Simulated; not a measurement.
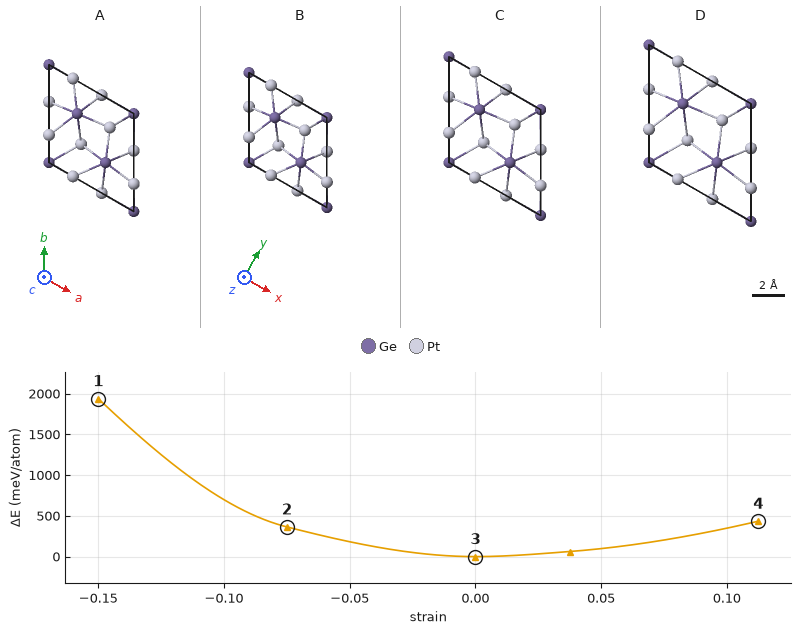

Crystalline GePt2 (P-62m): the cell is strained equally along x and y, with the atoms kept at their fractional coordinates. x, y and z are the Cartesian axes of the input. The frames are shuffled; the numbered points of the plot belong to them. A ball-and-stick model of the cell of the calculation, seen along the c axis.

The calculation used DFT r2SCAN, scalar-relativistic, plane waves, PAW. Set-up: plane-wave cutoff 500 eV; k-point mesh 6 × 6 × 12; occupations gaussian; smearing width 0.15 eV; no spin polarisation. Energies (free energies at the smearing named) are counted from the relaxed crystal.

**Which frame belongs to which numbered point?**

Point 1 is frame B (the strain −0.15, 1940 meV/atom); 2 is frame A (the strain −0.075, 365 meV/atom); 3 is frame C (the strain 0.00, 0 meV/atom); 4 is frame D (the strain 0.1125, 435 meV/atom). Of the computed points the lowest is at the strain 0.00, 0 meV/atom. The distortion keeps the space group P-62m. At the strain −0.15 the cell of the drawing goes a 6.724 → 5.715 Å, b 6.724 → 5.715 Å.

Cost: 5 of the runs behind this (r2SCAN single point; inputs of 9 atoms) needed 96 s to 2.2 min of wall time each (median 2 min), on 2 threads of Intel Xeon at 2.5 GHz (Skylake/Cascade Lake). The hosts were shared, so the times are rough. The program was a development build.
